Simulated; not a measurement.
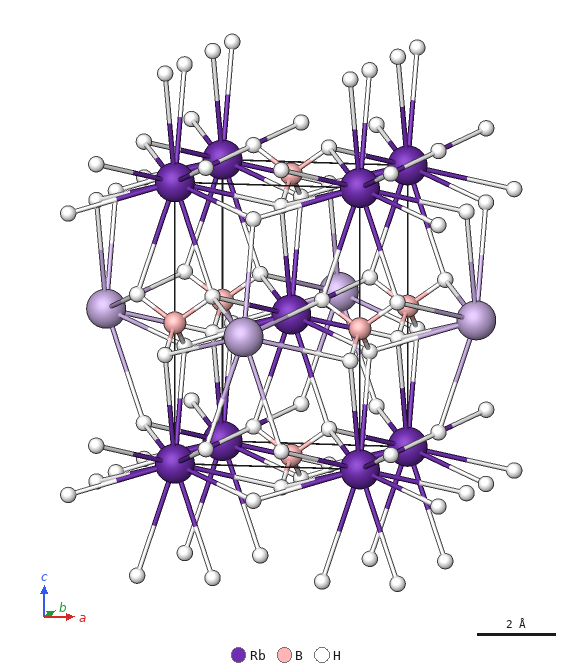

An orthographic ball-and-stick view of the structure, slightly off an axis. Thin lines show the conventional unit cell, with boundary atoms drawn in all their periodic places. Atoms just outside the outline that bond to atoms inside are added, in fainter colours.

RbBH4, space group I-4m2 (No. 119), a = 4.902 Å, b = 4.902 Å, c = 7.275 Å, α = 90.00°, β = 90.00°, γ = 90.00°. It derives from a structure listed in the Materials Project. The cell was then strained or its atoms displaced on purpose. A calculation with the program used it as input.

This one geometry was computed with an electronic-structure code (DFT, plane waves, PAW) at three levels of theory: HSE06, PBE and r2SCAN. It was relaxed with r2SCAN and then strained.

> How does the band gap change with the level of theory?

PBE: a gap of 6.08 eV, direct; r2SCAN: a gap of 6.49 eV, indirect; HSE06: a gap of 7.33 eV, indirect.

> Collect the results in a table.

| level | cutoff (eV) | k-mesh of the run's cell | gap (eV) | pressure (GPa) |
| --- | --- | --- | --- | --- |
| HSE06 | 420 | 4×4×4 | 7.33 | -0.2 |
| PBE | 420 | 6×6×6 | 6.08 | 0.3 |
| r2SCAN | 500 | 6×6×6 | 6.49 | -0.5 |

Gaps are taken on the k-mesh, the band path or extra points of each run.

Wall time of the runs with 6 atoms in the input: PBE single point, 1.7 s; r2SCAN single point, 4.2 s; HSE06 single point, 19 s. They ran on 4 threads of Arm Neoverse V1. The times give a sense of scale, and aren't a controlled comparison. The hosts were shared with other jobs. The program was a development build.
